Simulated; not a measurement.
## Electronic structure of ZnCdSeS in real space

```yaml
crystal:
  lattice:
    - [4.01087, 0.00000, 0.00000]
    - [-2.00544, 3.47352, 0.00000]
    - [0.00000, 0.00000, 6.72217]
  atoms:
    - { symbol: Zn, position: [0.33333, 0.66667, 0.98936] }
    - { symbol: Cd, position: [0.00000, 0.00000, 0.51901] }
    - { symbol: Se, position: [0.33333, 0.66667, 0.35169] }
    - { symbol: S, position: [0.00000, 0.00000, 0.89193] }
```

Space group P3m1; a structure from a database of computed crystals, not necessarily the ambient phase.

Theory: DFT PBEsol, scalar-relativistic, plane waves, PAW.

The density is the valence pseudo-density of a PAW calculation; it isn't the true density close to the nuclei.

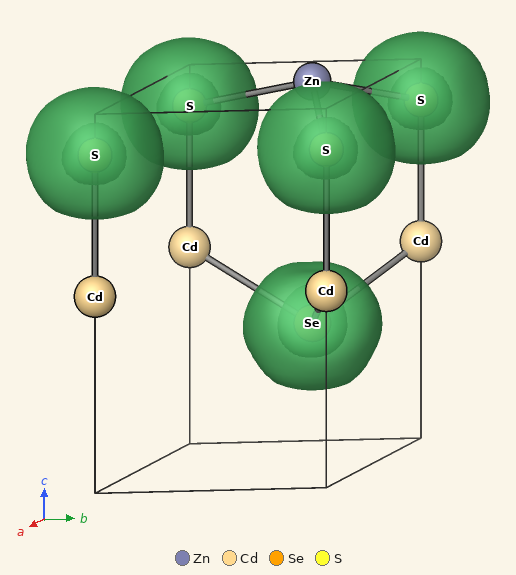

Figure 1. Isosurface of the electron localisation function at 0.7 (green), seen slightly off an axis. Only the valence region is drawn (cores and ρ < 0.01 e/Å³ removed). Sticks mark near contacts.

**Describe the localisation domains.**

The surface consists of one region wrapped around S (its valence shell) and one region wrapped around Se (its valence shell), counted in one cell of 4 atoms. Any copies at cell faces, edges or corners count once.


Zn–S (2.41 Å): the ELF peaks at about 0.90 in the valence shell of S, 0.8 Å from its nucleus, and is about 0.55 at the midpoint. Zn–Se (2.44 Å): the ELF is about 0.55 at the midpoint.

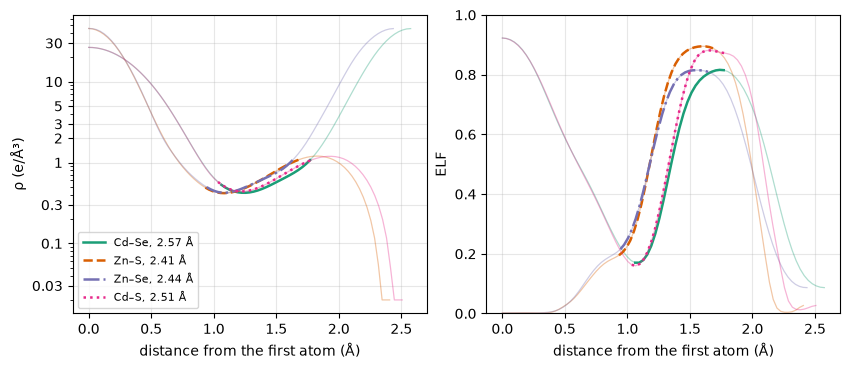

Figure 2. Valence charge density (pseudo) and ELF along straight lines between neighbouring atoms. Thin, pale parts lie inside the atomic spheres.

**What can be read from the curves?**

Cd–Se (2.57 Å): ρ at the midpoint is about 0.43 e/Å³; the ELF is about 0.40 at the midpoint.
Zn–S (2.41 Å): ρ is about 0.45 e/Å³ halfway; the ELF peaks at about 0.90 in the valence shell of S, 0.8 Å from its nucleus, and is about 0.55 at the midpoint.
Zn–Se (2.44 Å): the density is about 0.47 e/Å³ at the midpoint, with its minimum of 0.42 e/Å³ about 1.1 Å from Zn; the ELF is about 0.55 at the midpoint.
Cd–S (2.51 Å): ρ is about 0.44 e/Å³ halfway; the ELF peaks at about 0.90 in the valence shell of S, 0.8 Å from its nucleus, and is about 0.35 at the midpoint.

**Does the calculation give a band gap?**

It is gapped, with a Kohn–Sham gap of 0.59 eV on the k-point mesh (the band edges may lie off the mesh, which would make the gap smaller).

The PBEsol single point behind this (4 atoms in its input) needed 8.8 s of wall time on one thread of Arm Neoverse V2, with a peak memory of 0.37 GiB. Command: `dft run input.yaml --threads 1 --pin off --max-ram 2560MiB --backend cpu --events-out ev --progress --plain --runs-dir out`. The host was shared with other jobs. The program was a development build.
